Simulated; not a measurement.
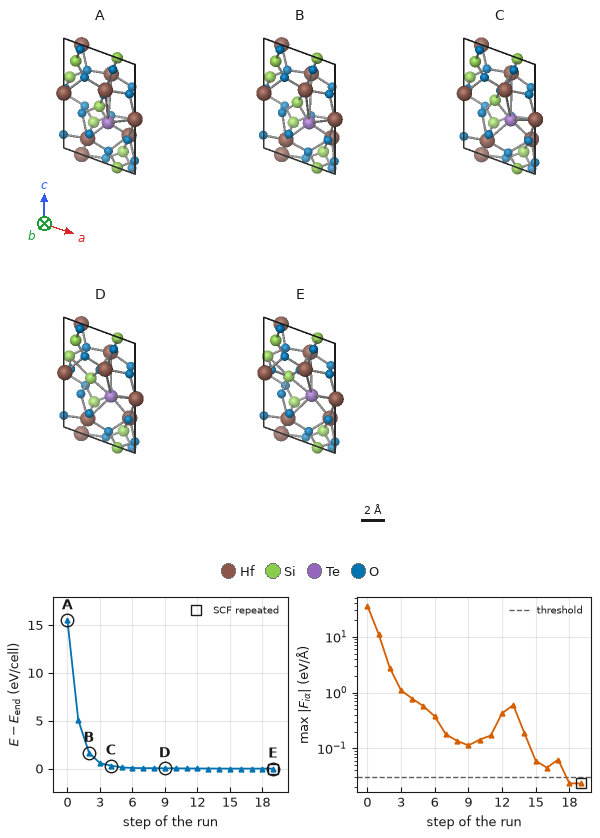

Frames of a relaxation of a defect cell of composition Hf6Si6TeO23, marked on the history of the run. A ball-and-stick model of the cell of the calculation (origin shifted), seen along the b axis.

Theory: DFT PBE, scalar-relativistic, plane waves, PAW. Settings: plane-wave cutoff 420 eV; k-point mesh 2 × 2 × 2; occupations gaussian; smearing width 0.02 eV; no spin polarisation; atoms relaxed in a fixed cell; force threshold 0.03 eV/Å; at most 40 steps.

Q: Describe the path.

A: The energy falls by 15.492 eV per cell of the calculation in 18 accepted moves (19 points after the start). The largest force component goes from 36 to 0.023 eV/Å. 1 step only repeated the SCF at the same geometry. The atom that moves furthest is a Si atom (1.22 Å roughly along [−3 0 1]). By element the largest moves are Si 1.22 Å, Te 0.64 Å, O 0.58 Å, Hf 0.33 Å. The lattice vectors keep their values. Some distances before and after: O–Si 3.565 → 1.982 Å, Si–Si 3.647 → 2.561 Å, Si–Te 1.638 → 2.622 Å, Si–Te 3.336 → 2.621 Å. New near contacts form: O–Si (3.56 → 1.98 Å), Si–Si (3.65 → 2.56 Å), Si–Te (3.34 → 2.62 Å). Among the angles between lasting bonds that change: Hf–O–Si 99.1° → 142.7°, Hf–O–Si 149.5° → 107.5°, Te–Si–O 116.2° → 75.7°. The run took 2.4 min on 8 threads of Arm Neoverse V1, with other jobs on the host, peak memory 2.3 GiB. From step 0 to 2: a Si atom moves most (0.39 Å), energy −13.847 eV per cell of the calculation. From step 2 to 4: O atoms move most (0.32 Å), energy −1.328 eV per cell of the calculation. From step 4 to 9: a Si atom moves most (0.39 Å), energy −0.280 eV per cell of the calculation. From step 9 to 19: a Si atom moves most (0.24 Å), energy −36.1 meV per cell of the calculation.

| step | E − E(0), meV/atom | largest force component, eV/Å | note |
| --- | --- | --- | --- |
| 0 | 0.00 | 36.3622 |  |
| 1 | -289.42 | 11.3582 |  |
| 2 | -384.65 | 2.7797 |  |
| 3 | -414.21 | 1.1012 |  |
| 4 | -421.54 | 0.7791 |  |
| 5 | -426.72 | 0.5700 |  |
| 6 | -428.48 | 0.3754 |  |
| 7 | -428.87 | 0.1778 |  |
| 8 | -429.07 | 0.1361 |  |
| 9 | -429.33 | 0.1125 |  |
| 10 | -429.50 | 0.1425 |  |
| 11 | -429.80 | 0.1698 |  |
| 12 | -429.97 | 0.4237 |  |
| 13 | -429.98 | 0.5977 |  |
| 14 | -430.21 | 0.1865 |  |
| 15 | -430.31 | 0.0598 |  |
| 16 | -430.31 | 0.0448 |  |
| 17 | -430.32 | 0.0628 |  |
| 18 | -430.33 | 0.0234 |  |
| 19 | -430.33 | 0.0234 | same geometry, SCF repeated |

Limits of the set-up: the periodic images lie only 6.6 Å apart, so the values are limited by the cell's size.
